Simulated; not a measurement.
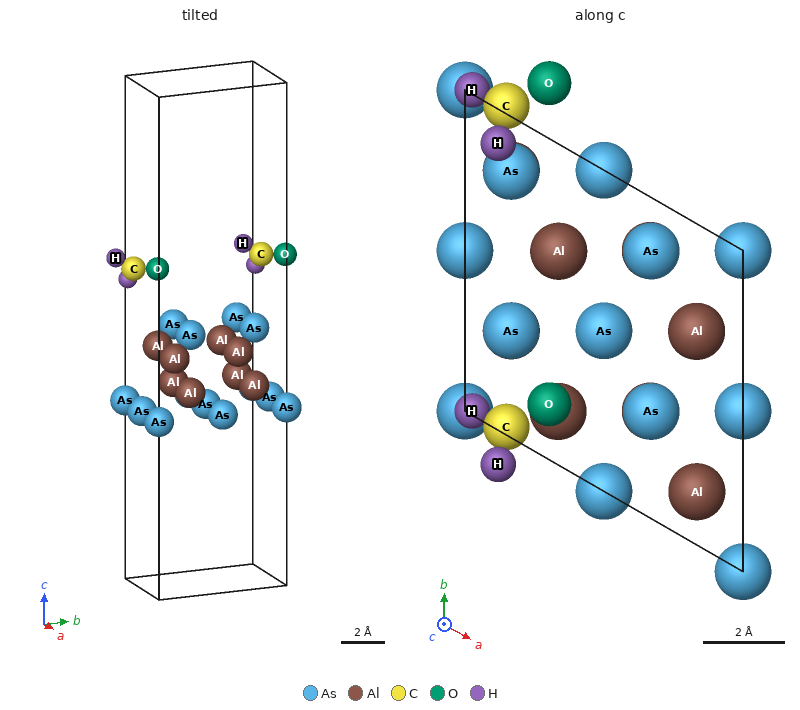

Structure drawing (spheres-only), viewed slightly off an axis and along the c axis. The parallelepiped is the simulation cell. Finite groups of bonded atoms are drawn whole. Cell: a = 8.010 Å, b = 8.010 Å, c = 23.849 Å, α = 90.00°, β = 90.00°, γ = 120.00°.

What structure is drawn here?

- Formula: Al$_{8}$As$_{8}$H$_{2}$CO.
- Atoms per cell: 20 (8 Al, 8 As, 2 H, 1 C, 1 O).
- C is linked to two H and one O in a distorted trigonal planar arrangement (about 1.1 Å to H, 1.2 Å to O). O is linked to one C at about 1.2 Å. H is coordinated by one C at about 1.1 Å.

Provenance: a structure as deposited in the Crystallography Open Database, from which, or from its relaxed cell, a slab was cut and an adsorbate added. The atoms were relaxed in a fixed cell with DFT PBE+D3(BJ), scalar-relativistic, plane waves, PAW, but for eight held in place.

Timing: the PBE+D3(BJ) relaxation behind this (20 atoms in its input) took 20 min on 4 threads of AMD EPYC (Zen 3), with a peak memory of 2.8 GiB. The host was shared with other jobs. The program was a development build.
